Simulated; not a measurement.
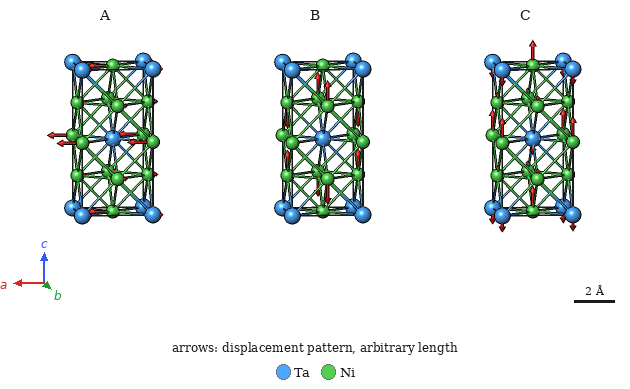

Modes of a crystal of TaNi₃, space group I4/mmm (No. 139), at the zone centre (one member of each degenerate set). The red arrows are the displacements of the atoms (eigenvector over the root of the mass), of arbitrary overall length and sign. The picture is a ball-and-stick view of the conventional cell (2 times the calculation's cell), seen from a free direction. Lengths and directions refer to the drawn axes.

Theory: DFT PBE, scalar-relativistic, plane waves, PAW.

The frequencies depend somewhat on the k-mesh and the smearing.

Question: Which are infrared-active and which Raman-active?

Answer: A is E_u, infrared-active by symmetry (205 cm⁻¹). B is B₁g, Raman-active by symmetry (210 cm⁻¹). C is A₂u, infrared-active by symmetry (158 cm⁻¹). The crystal has a centre of inversion, so no mode is both. In a metal the free carriers screen the infrared response.

The PBE phonon run behind this took 12 min on 4 threads of Arm Neoverse V1, with a peak memory of 5 GiB. The command was `dft run input.yaml --threads 4 --pin off --max-ram 8192MiB --backend cpu --events-out ev --progress --plain --runs-dir out`. The host was shared, and the program was a development build.
